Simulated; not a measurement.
System: SiC, space group F-43m (No. 216).

The given structure:
```yaml
crystal:
  lattice:
    - [0.00000, 2.17400, 2.17400]
    - [2.17400, 0.00000, 2.17400]
    - [2.17400, 2.17400, 0.00000]
  atoms:
    - { symbol: Si, position: [0.00000, 0.00000, 0.00000] }
    - { symbol: C, position: [0.75000, 0.75000, 0.75000] }
```

Calculation: one atom of a crystal moved over a plane, all else fixed, by plane-wave density functional theory with PAW datasets, free energies less that of the undisturbed cell. Level: r2SCAN, no spin polarisation.

- wave cutoff: 500 eV
- k mesh: 12×12×12
- occupations: Gaussian
- smearing width: 0.05 eV
- k shift: (0, 0, 0) (mesh steps)
- start: as given
- moved atom: 1
- direction 1: (0.7071, 0.7071, 0) (Cartesian unit vector)
- direction 2: (0, 0, 1) (Cartesian unit vector)

Describe the result: the map of the energy change over displacement d2 and displacement d1. The grid: displacement d2 −0.6, −0.3, 0, 0.3, 0.6 Å; displacement d1 −0.6, −0.3, 0, 0.3, 0.6 Å.

At the origin the energy is lower than all eight neighbouring grid points, so a minimum lies at or close to the given structure. The energy change is least, 0.0 eV/cell, at displacement d2 of 0 Å and displacement d1 of 0 Å, and largest, 25.0 eV/cell, at displacement d2 of −0.6 Å and displacement d1 of −0.6 Å (and at equivalent points).

Energy change (eV/cell); rows displacement d1 (Å), columns displacement d2 (Å):
|  | −0.6 | −0.3 | 0 | 0.3 | 0.6 |
| --- | --- | --- | --- | --- | --- |
| −0.6 | 25.0 | 11.6 | 4.1 | 1.7 | 2.0 |
| −0.3 | 7.0 | 3.1 | 0.9 | 1.0 | 2.5 |
| 0 | 2.8 | 0.8 | 0.0 | 0.8 | 2.8 |
| 0.3 | 7.0 | 3.1 | 0.9 | 1.0 | 2.5 |
| 0.6 | 25.0 | 11.6 | 4.1 | 1.7 | 2.0 |

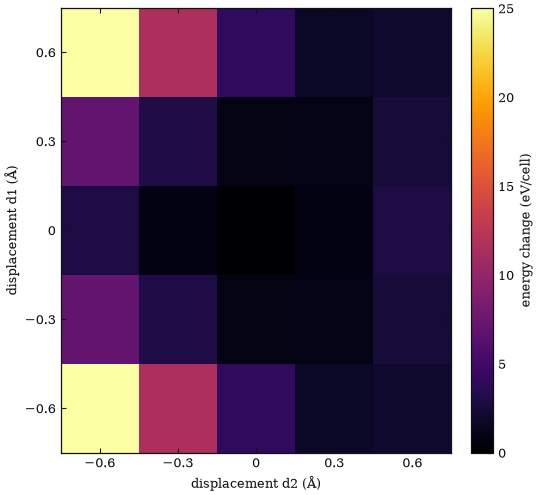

Caveats: atoms far too close at some points of the scan; gap closes along the scan on a mesh chosen for the insulator; reference crystal is not relaxed.

Cost: 13 of the runs behind this (r2SCAN single point; inputs of 2 atoms) needed 1.6 to 23 s of wall time each (median 17 s), on one thread of Arm Neoverse V1 or Intel Xeon 6975P-C (Granite Rapids). Launch command: `dft run input.yaml --threads 1 --pin off --max-ram 2560MiB --backend cpu --events-out ev --progress --plain --runs-dir out`. The hosts were shared, so the times are rough. The program was a development build.
